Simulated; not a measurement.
Take the following structure.

```cif
data_structure
_symmetry_space_group_name_H-M 'P 42/m n m'
_symmetry_Int_Tables_number 136
_cell_length_a 4.7602
_cell_length_b 4.7602
_cell_length_c 3.2006
_cell_angle_alpha 90.000
_cell_angle_beta 90.000
_cell_angle_gamma 90.000
_cell_volume 72.52
loop_
_atom_site_label
_atom_site_type_symbol
_atom_site_symmetry_multiplicity
_atom_site_Wyckoff_symbol
_atom_site_fract_x
_atom_site_fract_y
_atom_site_fract_z
_atom_site_occupancy
Sn1 Sn 2 a 0.00000 0.00000 0.00000 1
O1 O 4 f 0.30591 0.30591 0.00000 1
```

Question: Interpret the file: composition, symmetry and coordination.

Answer: It has the composition SnO₂. The symmetry is that of P4_2/mnm (No. 136), on a primitive tetragonal lattice. It belongs to the family called rutile. Counting shared atoms by their share gives 2 Sn, 4 O, or 6 atoms. The polyhedra are SnO6 octahedra; they share corners and edges. Each Sn has six O in a distorted octahedral arrangement at 2.06 to 2.07 Å. The O atoms are each bonded to three Sn at 2.06 to 2.07 Å. The bonds build a three-dimensional framework.

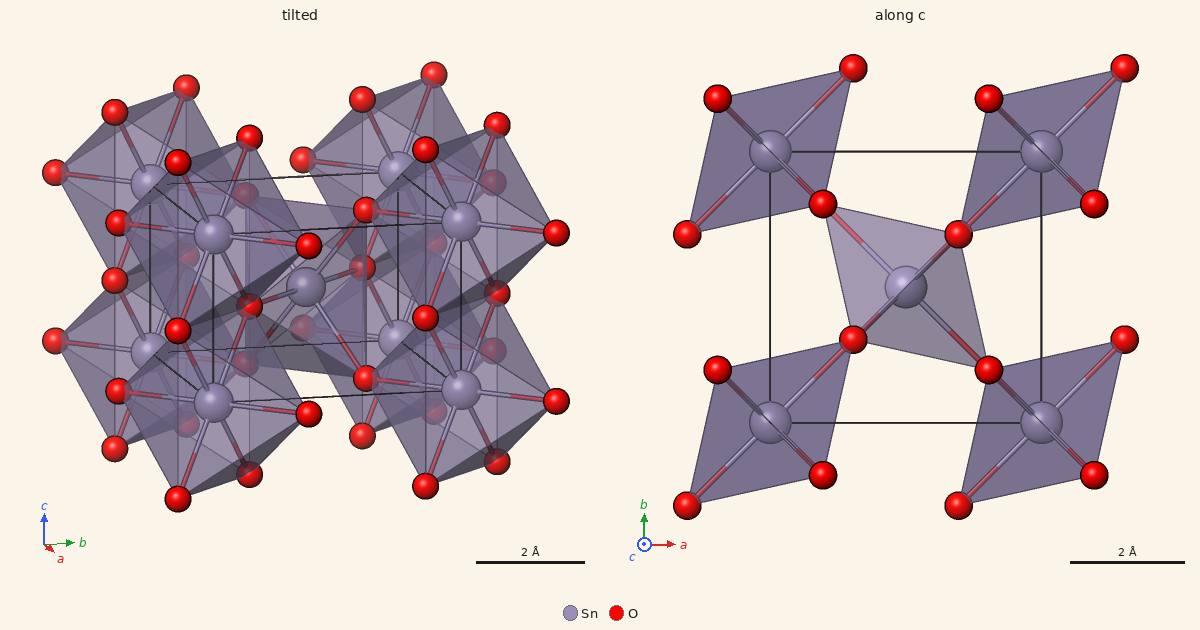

Polyhedral drawing of the structure, looking slightly off an axis and along the c axis. Atoms at the boundary of the conventional unit cell (the box) are drawn once for each face, edge or corner they touch. Some neighbours outside the box are added. Colours: tin purple, oxygen red.

Provenance: a measured structure from the Crystallography Open Database. The cell was then strained or its atoms displaced on purpose. The atoms were relaxed in a fixed cell with DFT r2SCAN, scalar-relativistic, plane waves, PAW.

Run time: the r2SCAN relaxation behind this (12 atoms in its input) took 3.1 min of wall time on 2 threads of Intel Xeon 6975P-C (Granite Rapids), with a peak memory of 1 GiB. Launch command: `dft run input.yaml --threads 2 --pin off --max-ram 5120MiB --backend cpu --events-out ev --progress --plain --runs-dir out`. The host was shared, so the time is rough. The program was a development build.
